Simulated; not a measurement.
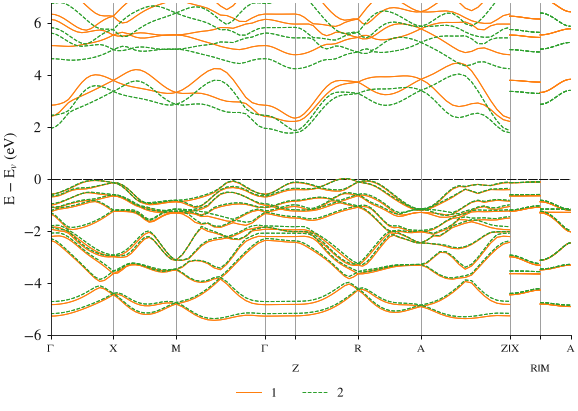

Band structures of BiOBr, space group P4/nmm (No. 129), 6 atoms in the cell (a = 3.916 Å, c = 8.077 Å (tetragonal axes)), by two methods on the same cell. Each is counted from its own valence-band top.

> Which curve is which? The methods: r2SCAN+SOC, PBEsol+SOC.

1 is r2SCAN+SOC; 2 is PBEsol+SOC. r2SCAN+SOC gives a gap of 2.20 eV along the path and PBEsol+SOC gives a gap of 1.75 eV along the path.

Settings. r2SCAN+SOC: built-in PAW, spin-orbit coupling, no magnetisation, 5×5×3 k mesh, 500 eV cutoff, Fermi-Dirac smearing of 0.05 eV. PBEsol+SOC: built-in PAW, spin-orbit coupling, no magnetisation, 5×5×3 k mesh, 420 eV cutoff, Fermi-Dirac smearing of 0.05 eV.

Bands are joined in order of energy. The PAW data sets were made with another functional. LDA, GGA and most meta-GGA functionals understate gaps.

Time and hardware: of two timed runs behind this (inputs of 6 atoms), the shorter took 90 s of wall time and the longer 1.7 min, on 2 threads of AMD EPYC 9R45 (Zen 5) or Intel Xeon 6975P-C (Granite Rapids). The hosts were shared, so the times are rough. The program was a development build.
